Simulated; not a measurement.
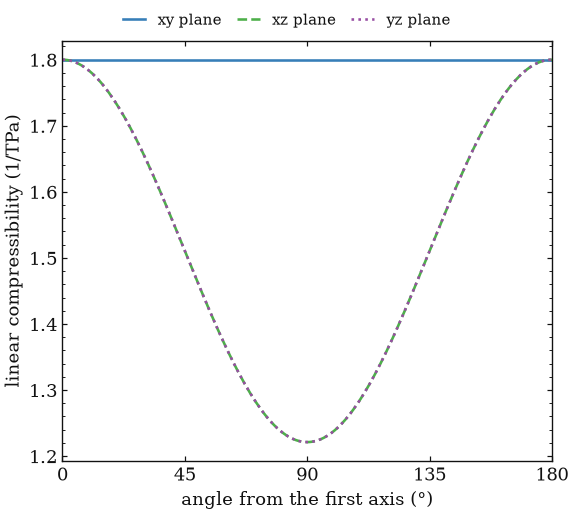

The plot gives the computed linear compressibility under hydrostatic pressure as a function of direction in the xy, xz and yz planes for FeNi, space group P4/mmm (No. 123).

The given structure:
```yaml
crystal:
  lattice:
    - [2.46797, 0.00000, 0.00000]
    - [0.00000, 2.46797, 0.00000]
    - [0.00000, 0.00000, 3.53343]
  atoms:
    - { symbol: Fe, position: [0.00000, 0.00000, 0.00000] }
    - { symbol: Ni, position: [0.50000, 0.50000, 0.50000] }
```

How it was computed, with an electronic-structure code: elastic stress-strain coefficients at zero temperature from small strains of the given cell, Voigt order xx yy zz yz xz xy, Cartesian axes of the cell vectors; plane waves with PAW datasets, Γ-centred k mesh. Level: PBEsol, collinear spin. The state reached is ferromagnetic.

wave cutoff 420 eV; k mesh 16×16×12; occupations Gaussian; smearing width 0.2 eV; ions relaxed; strain amplitude 0.005.

Q: How much does each axis shrink under pressure?

A: The linear compressibility is 1.8, 1.8 and 1.22 1/TPa along x, y and z.

Keep in mind: metal sensitive to the k mesh.

The PBEsol elastic-constant run behind this (2 atoms in its input) took 9.2 min of wall time on one thread of Arm Neoverse V2, with a peak memory of 0.95 GiB. The command was `dft run input.yaml --threads 1 --pin off --max-ram 3072MiB --backend cpu --events-out ev --progress --plain --runs-dir out`. The host was shared, and the program was a development build.
